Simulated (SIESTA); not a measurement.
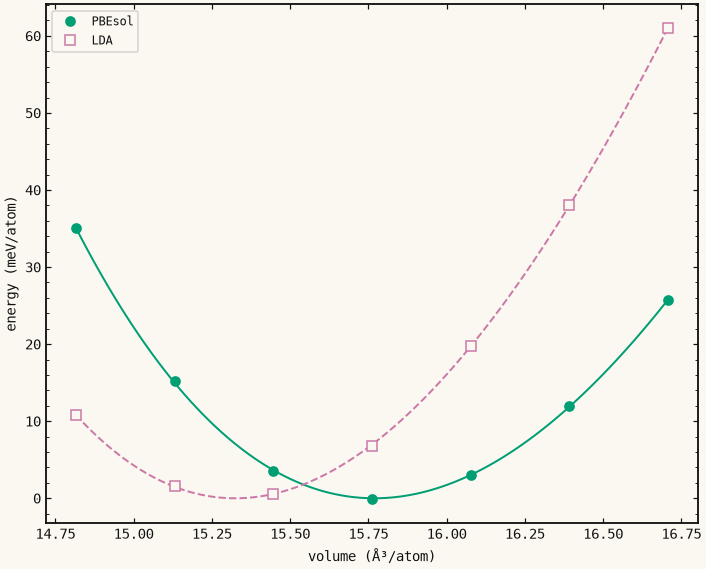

The plot gives the computed energy against volume, with one curve for each functional, for CuAu₃ (space group Pm-3m).

How it was computed, with SIESTA 5.4.2: DFT in numerical atomic orbitals with pseudopotentials, no spin polarisation; energies at scaled volumes of the given cell, shape and fractions fixed, counted from the fit's minimum, third-order Birch-Murnaghan fit. All runs: no spin polarisation.

k mesh 7×7×7; occupations Fermi–Dirac; smearing width 0.05 eV; potentials PseudoDojo 0.4 standard, converted to PSML, two zetas on semicore shells.

Question: Order the curves by fitted equilibrium volume, smallest first.

Answer: LDA 15.324, PBEsol 15.769 Å³/atom.

Question: Order the curves by fitted bulk modulus, smallest first.

Answer: PBEsol 169.0, LDA 190.3 GPa.

Keep in mind: mulliken charges of long orbitals; short basis over semicore shells; spin-orbit coupling left out, heavy elements.

Cost: 16 timed runs behind this (inputs of 4 atoms) needed 57 s to 31 min of wall time each (median 3.9 min), on one thread of Intel Xeon 6975P-C (Granite Rapids) or Intel Xeon at 2.5 GHz (Skylake/Cascade Lake). The hosts were shared with other jobs, which can slow a run.
